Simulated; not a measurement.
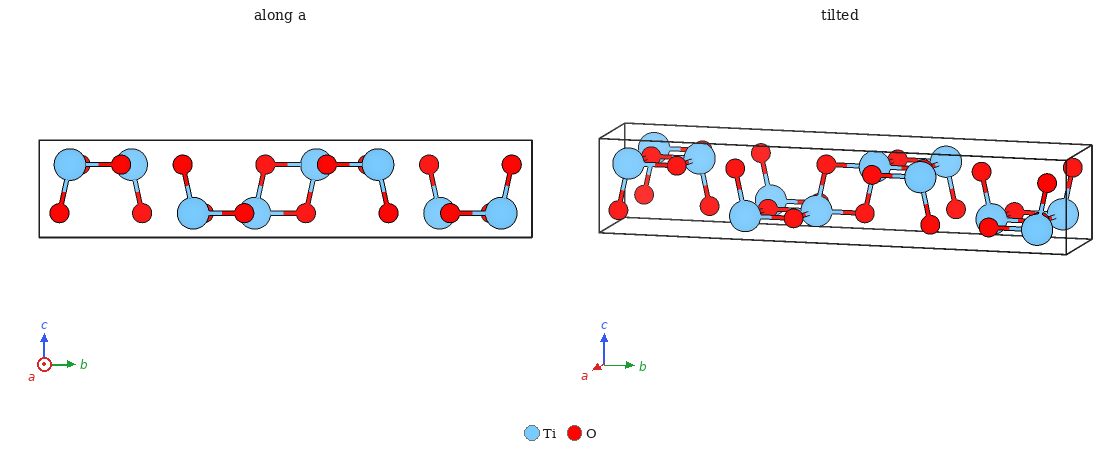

This ball-and-stick model is shown along the a axis and slightly off an axis. The conventional unit cell is drawn as a box.

TiO$_{2}$, space group Cmcm (No. 63), a = 3.78 Å, b = 19.17 Å, c = 3.78 Å, α = 90.00°, β = 90.00°, γ = 90.00°.

Run with an electronic-structure code, DFT r2SCAN, scalar-relativistic, plane waves, PAW and these settings: 500 eV cutoff, k-points about 0.28 Å⁻¹ apart, Gaussian smearing of 0.05 eV, no spin polarisation.

Is it conducting or gapped at this level?

A semiconductor at this level, with a gap of 2.31 eV on the k-mesh (the true edges may lie between mesh points, so the gap can be somewhat smaller).

How far is the cell from zero pressure?

The computed pressure is -4.4 GPa (stretched: it would shrink). The stress isn't hydrostatic: its largest component is 11.0 GPa in size.

The structure comes from a structure as deposited in the Crystallography Open Database. The cell was then strained or its atoms displaced on purpose. It went into a calculation with the program.

At this level of theory the run's own cell isn't at rest (stretched, at -4 GPa and forces up to 1.6 eV/Å), so its distances can differ from those at equilibrium, the more so the softer the solid.

Timing: the r2SCAN single point behind this (12 atoms in its input) needed 13 s (wall time) on 2 threads of Intel Xeon 6975P-C (Granite Rapids), with a peak memory of 0.91 GiB. Launch command: `dft run input.yaml --threads 2 --pin off --max-ram 5120MiB --backend cpu --events-out ev --progress --plain --runs-dir out`. The host was shared with other jobs. The program was a development build.
